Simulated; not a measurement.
System: hcp Hf, space group P6_3/mmc, 2 atoms in the cell.

```xyz
2
Lattice="3.1967 0.0000 0.0000 -1.5983 2.7684 0.0000 0.0000 0.0000 5.0578" Properties=species:S:1:pos:R:3 pbc="T T T"
Hf    1.5984    0.9228    3.7934
Hf    0.0000    1.8456    1.2645
```

Computed with an electronic-structure code: PBEsol, all-electron LAPW, no spin polarisation, no spin-orbit coupling, 8×8×4 k mesh, Fermi-Dirac smearing of 0.05 eV.

What will the band structure look like? The path is Γ–M–K–Γ–A–L–H–A.

A metal: 4 bands cross the Fermi level along this path. Bands cross the Fermi level on Γ–M, K–Γ, Γ–A, A–L, L–H and H–A, and not on M–K. At Γ the nearest levels lie 3.77 eV below and 0.61 eV above the Fermi level.

Spin-orbit coupling is left out, which matters for Hf. The k mesh is thin for a metal, so its Fermi level is uncertain. The cell is at −4 GPa in this functional. Bands are joined in order of energy, so crossings between the computed points show as kinks or gaps.

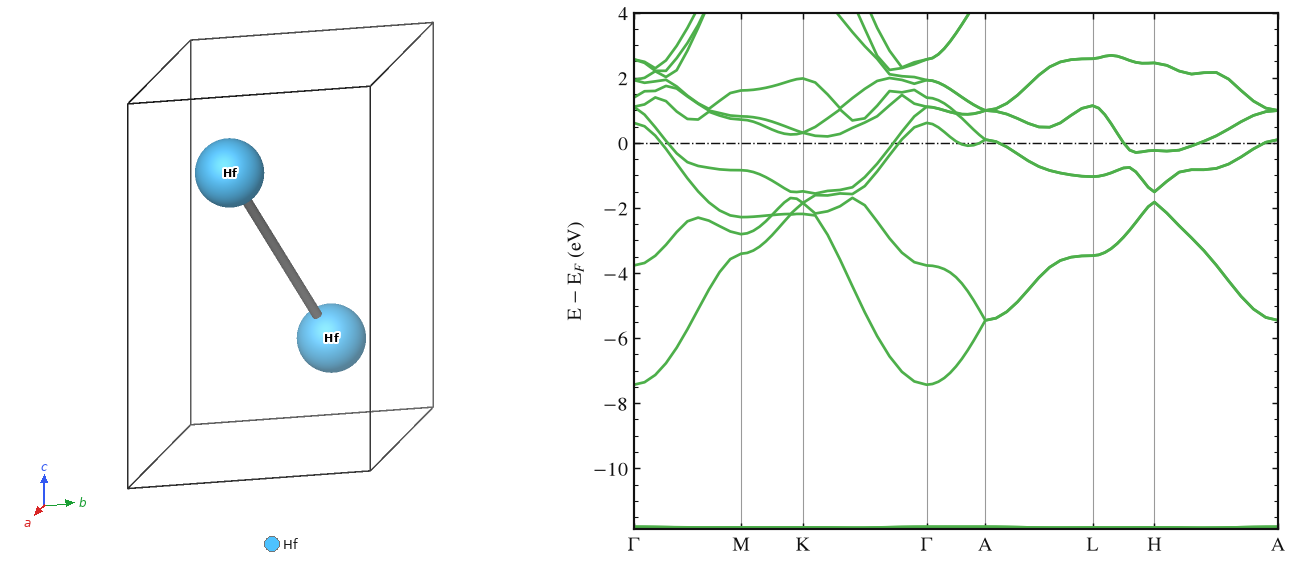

Band structure, beside the structure. Energies are counted from the Fermi level. The path runs straight from each named point to the next.

The PBEsol band structure behind this (2 atoms in its input) took 21 s (wall time) on one thread of Arm Neoverse V2, with a peak memory of 0.3 GiB. Command: `dft run input.yaml --threads 1 --pin off --max-ram 3072MiB --backend cpu --events-out ev --progress --plain --runs-dir out`. The host was shared with other jobs. The program was a development build.
